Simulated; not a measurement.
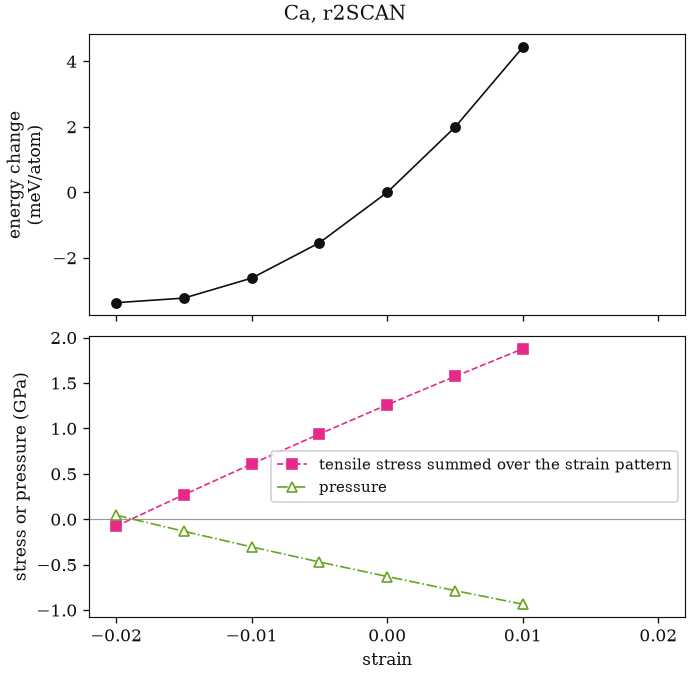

The figure shows the energy change, tensile stress summed over the strain pattern and pressure against strain for Ca, space group Im-3m (No. 229).

The given structure:
```xyz
1
Lattice="-2.2400 2.2400 2.2400 2.2400 -2.2400 2.2400 2.2400 2.2400 -2.2400" Properties=species:S:1:pos:R:3 pbc="T T T"
Ca    0.0000    0.0000    0.0000
```

Method: homogeneous strain of a crystal along one Voigt pattern with engineering shear, fractional coordinates fixed, by plane-wave density functional theory with PAW datasets, free energies less that of the undisturbed cell, pressure positive in compression; scalar-relativistic. Level: r2SCAN, no spin polarisation.

wave cutoff 500 eV; k mesh 16×16×16; occupations Gaussian; smearing width 0.15 eV; k shift (0, 0, 0) (mesh steps); start as given; strain pattern (1, 1, 0, 0, 0, 0) (xx yy zz yz xz xy with engineering shear).

The points at strain 0.0150, 0.0175 and 0.0200 are left out of the plot. What values does the calculation give there?

```tsv
strain	energy change (meV/atom)	tensile stress summed over the strain pattern (GPa)	pressure (GPa)
0.0150	7.31	2.172	-1.079
0.0175	8.91	2.316	-1.149
0.0200	10.62	2.457	-1.217
```

Limits of the calculation: reference crystal is not relaxed.

Timing: 10 of the runs behind this (r2SCAN single point) took 10 to 17 s of wall time each (median 16 s), on one thread of Arm Neoverse V1. Launch command: `dft run input.yaml --threads 1 --pin off --max-ram 2560MiB --backend cpu --events-out ev --progress --plain --runs-dir out`. The hosts were shared, so the times are rough. The program was a development build.
